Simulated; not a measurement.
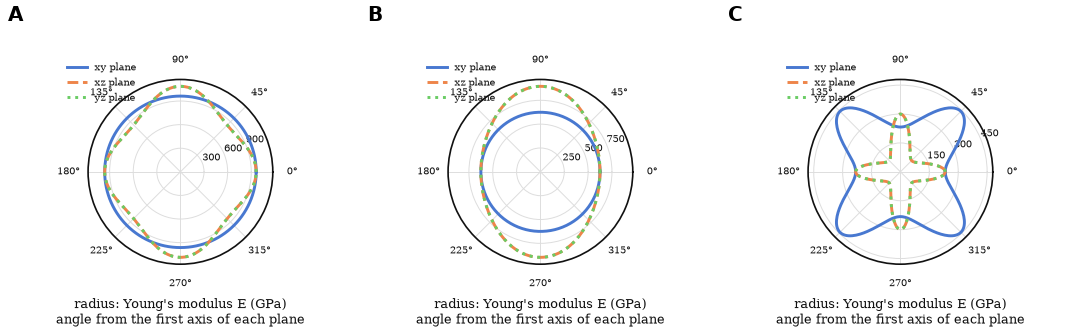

Each panel shows the Young's modulus as a function of direction in the xy, xz and yz planes for one of these solids: BN, P6_3mc (No. 186), 5.8 Å³/atom, ions relaxed; HfO₂, P4_2/nmc (No. 137), 11.1 Å³/atom, ions relaxed; WC, P-6m2 (No. 187), 10.4 Å³/atom, ions relaxed.

How it was computed, with an electronic-structure code: elastic stress-strain coefficients at zero temperature from small strains of the given cell, Voigt order xx yy zz yz xz xy, Cartesian axes of the cell vectors; plane waves with PAW datasets, Γ-centred k mesh. Level: PBE, no spin polarisation.

**Match the panels to the solids.**

A is BN (E along x, y, z: 963, 963, 1090 GPa); B is WC (E along x, y, z: 625, 625, 897 GPa); C is HfO₂ (E along x, y, z: 232, 232, 300 GPa).

For WC, limits of the calculation: metal sensitive to the k mesh.

Timing: 3 timed runs behind this (PBE elastic-constant; inputs of 2 to 6 atoms) took 95 s to 15 min of wall time each, on one thread of AMD EPYC 7R43 (Zen 3). The hosts were shared with other jobs. The program was a development build.
